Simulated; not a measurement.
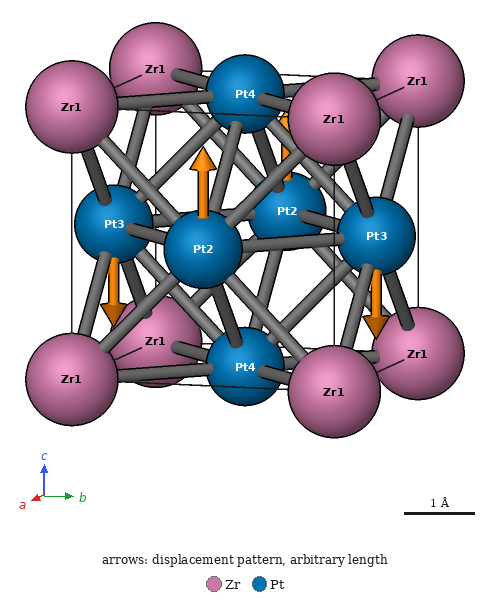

The lowest optical mode of solid ZrPt3, space group Pm-3m (No. 221), at the zone centre. Displacements are drawn as orange arrows; their common scale and sign are arbitrary. Style: ball-and-stick. Shown: the cell of the calculation, slightly off an axis.

Theory: DFT LDA, scalar-relativistic, plane waves, PAW.

Input
```yaml
crystal:
  lattice:
    - [3.9716773852, 0.0, 0.0]
    - [0.0, 3.9716773852, 0.0]
    - [0.0, 0.0, 3.9716773852]
  atoms:
    - { symbol: Zr, position: [0.0, 0.0, 0.0] }
    - { symbol: Pt, position: [0.0, 0.5, 0.5] }
    - { symbol: Pt, position: [0.5, 0.0, 0.5] }
    - { symbol: Pt, position: [0.5, 0.5, 0.0] }
basis:
  ecutwfc: 420
kpoints:
  mp_grid: { grid: [10, 10, 10] }
hamiltonian:
  xc: lda
scf:
  occupations: { method: fermi_dirac, width: 0.15 }
output:
  eigenvalues: true
phonons:
  method: dfpt
  eigenvectors: true
```

Command:
```bash
dft run input.yaml --threads 1 --pin off --max-ram 3072MiB --backend cpu --events-out ev --progress --plain --runs-dir out
```

The frequencies depend somewhat on the k-mesh and the smearing.

Is this crystal at a minimum with respect to the drawn distortion?

Yes: this softest mode has a real frequency, and so have all others here. That speaks for this wave vector alone: the rest of the zone wasn't checked in this run. This is the T₂u mode (triply degenerate; one member of the set is drawn) at 119 cm⁻¹, the lowest optical level, silent by symmetry (neither infrared- nor Raman-active). The Zr atoms stay at rest; all motion is along c; atoms of one kind move against one another, with no net shift of their sublattice.

Time and hardware: a run of the LDA phonon calculation behind this took 3.2 min of wall time on one thread of Arm Neoverse V2, with a peak memory of 1.7 GiB. The host was shared, and the program was a development build.
